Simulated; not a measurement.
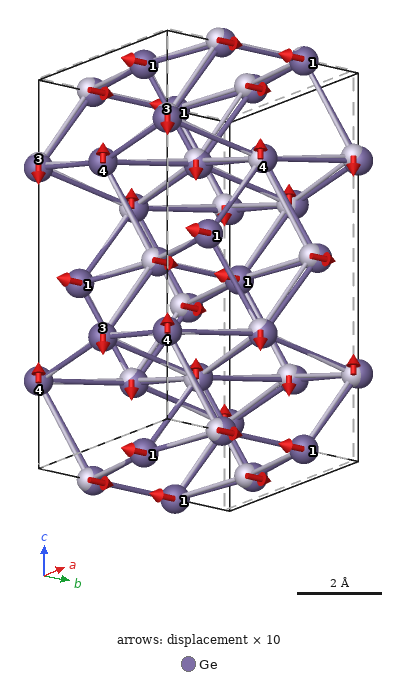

A symmetric starting cell of Ge (made from another compound by putting Ge in place of Si), drawn pale, and a changed version of it, drawn solid. The red arrows show how the atoms are displaced (without the part that the change of the cell carries along), magnified 10 times. Besides, the cell is strained by +2.7 % along b, −0.1 % along a, −0.4 % along c (volume +2.2 %). A ball-and-stick model of the conventional cell (4 times the calculation's cell), seen from a free direction. Lengths and directions refer to the drawn axes.

Computed with DFT PBEsol, scalar-relativistic, plane waves, PAW. Set-up: plane-wave cutoff 420 eV; k-point mesh 12 × 12 × 12; occupations gaussian; smearing width 0.1 eV; no spin polarisation.

> Describe the displacements and the computed response.

Atoms are displaced by up to 0.07 Å (root mean square over those that move 0.06 Å) relative to the cell. No relaxation follows. The starting cell wasn't computed here and needn't be at equilibrium, so the pressure needn't be due to the change alone. Some distances before and after: Ge–Ge 2.629 → 2.732 Å, Ge–Ge 2.537 → 2.458 Å, Ge–Ge 2.849 → 2.904 Å, Ge–Ge 2.605 → 2.581 Å. The space group stays Fmmm (No. 69). The pressure is 4.1 GPa (not all of it need come from the change, since the unchanged cell can be under pressure at this level too). The principal stresses (compression positive) are 6.2 GPa along a, 3.3 GPa along b, 3.0 GPa along c. The largest forces, 0.7 eV/Å, act on 2 Ge atoms of the calculation's cell. The forces mostly point back along the displacements (cosine −0.94).

Run time: the PBEsol single point behind this (4 atoms in its input) took 29 s of wall time on one thread (processor not recorded). The program was a development build.
